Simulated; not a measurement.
The input:

```
crystal:
  lattice:
    - [2.8321726458, 0.0, 0.0]
    - [0.0, 4.5795363026, 0.0]
    - [0.0, 0.0, 24.2539878097]
  atoms:
    - { symbol: Ti, position: [0.5, 0.0, 0.3092274994] }
    - { symbol: Ti, position: [0.0, 0.5, 0.3637339281] }
    - { symbol: Ti, position: [0.5, 0.0, 0.4182403569] }
    - { symbol: Ti, position: [0.5, 0.5, 0.4727467856] }
    - { symbol: Ti, position: [0.0, 0.0, 0.5272532144] }
    - { symbol: Ti, position: [0.5, 0.5, 0.5817596431] }
    - { symbol: Ti, position: [0.5, 0.0, 0.6362660719] }
    - { symbol: Ti, position: [0.0, 0.5, 0.6907725006] }
basis:
  ecutwfc: 420
kpoints:
  mp_grid: { grid: [12, 8, 1] }
hamiltonian:
  xc: pbe
scf:
  occupations: { method: gaussian, width: 0.1 }
output:
  forces: true
  eigenvalues: true
relax:
  adjacent_minimum: "off"
  f_tol: 0.02
  max_steps: 60
efield:
  axis: 3
  dipole_correction: true
  ramp_width: 0.04
```

Launched with:
```bash
dft run input.yaml --threads 1 --pin off --max-ram 2560MiB --backend cpu --events-out ev --progress --plain --runs-dir out
```

What does the potential across the slab give for the work function?

The work function is 3.67 eV at the right face and 3.41 eV at the left. The vacuum levels differ by 0.26 eV, so the slab carries a dipole along its normal. The outermost atoms are 9.0 Å apart, which leaves 15.3 Å of vacuum in a cell 24.3 Å high.

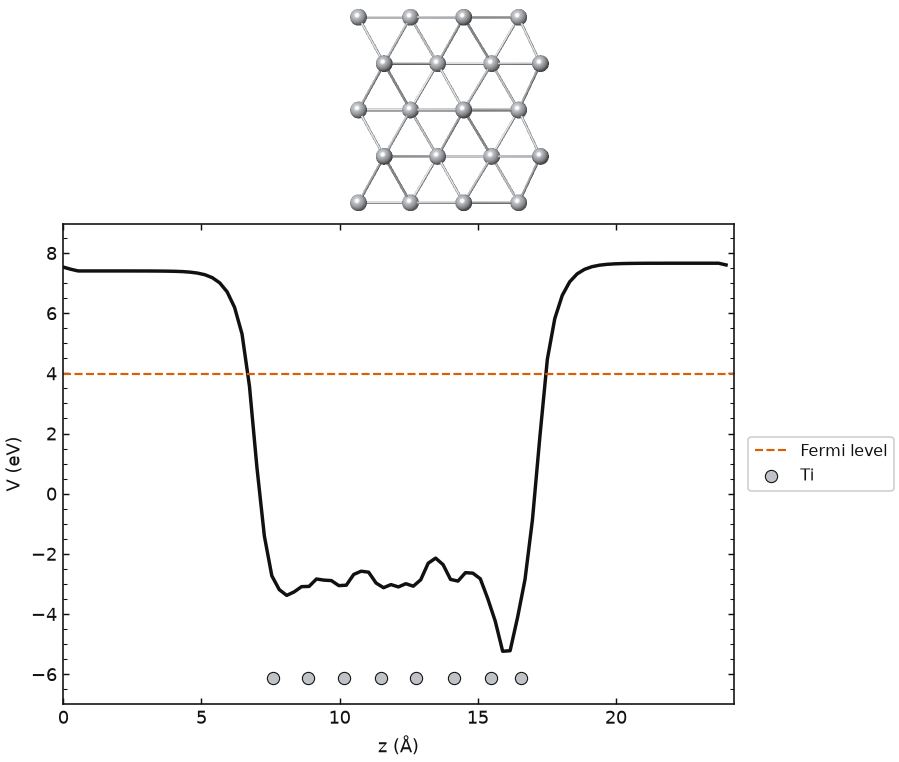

Plane-averaged electrostatic potential energy of an electron across the slab; circles at the bottom mark the heights of the atoms (positions after relaxation). The structure is drawn too.

Cost: the PBE relaxation behind this (8 atoms in its input) took 4 min of wall time on one thread of Arm Neoverse V2, with a peak memory of 0.73 GiB. The host was shared with other jobs. The program was a development build.
